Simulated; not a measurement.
Consider this structure.

```cif
data_structure
_symmetry_space_group_name_H-M 'P 1'
_symmetry_Int_Tables_number 1
_cell_length_a 6.0480
_cell_length_b 6.0480
_cell_length_c 6.0480
_cell_angle_alpha 90.000
_cell_angle_beta 90.000
_cell_angle_gamma 90.000
_cell_volume 221.23
loop_
_atom_site_label
_atom_site_type_symbol
_atom_site_fract_x
_atom_site_fract_y
_atom_site_fract_z
_atom_site_occupancy
In1 In 0.00000 0.00000 0.00000 1
As1 As 0.25000 0.25000 0.25000 1
In2 In 0.00000 0.50000 0.50000 1
As2 As 0.25000 0.75000 0.75000 1
In3 In 0.50000 0.00000 0.50000 1
As3 As 0.75000 0.25000 0.75000 1
In4 In 0.50000 0.50000 0.00000 1
As4 As 0.75000 0.75000 0.25000 1
```

Q: Say what kind of structure these coordinates give.

A: Formula: InAs. Space group F-43m (No. 216), lattice face-centred cubic. Its structure type: zinc blende (sphalerite type). There are 8 atoms in the cell: 4 In, 4 As. Each In atom has four As in a tetrahedral arrangement at 2.62 Å around it. Each As atom has four In in a tetrahedral arrangement at 2.62 Å around it. The bonds build a three-dimensional framework.

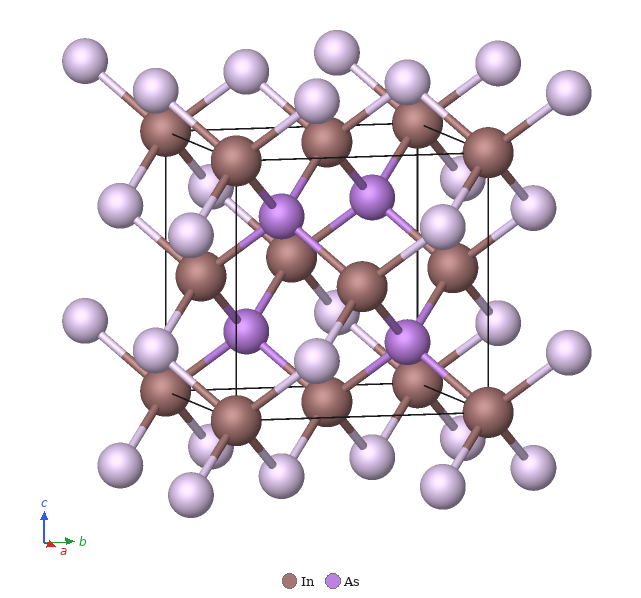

Ball-and-stick drawing of the structure, looking slightly off an axis. Atoms at the boundary of the conventional unit cell (the box) are drawn once for each face, edge or corner they touch. Atoms of adjacent cells appear where they bond to atoms in the box, in fainter colours. Colours: indium brown, arsenic purple.

The structure was taken from a structure as deposited in the Crystallography Open Database. Earlier steps of the study may have refined or changed the cell and positions. A calculation with the program used it as input.

Cost: the LDA single point behind this (2 atoms in its input) needed 19 s of wall time on one thread (processor not recorded). The program was a development build.
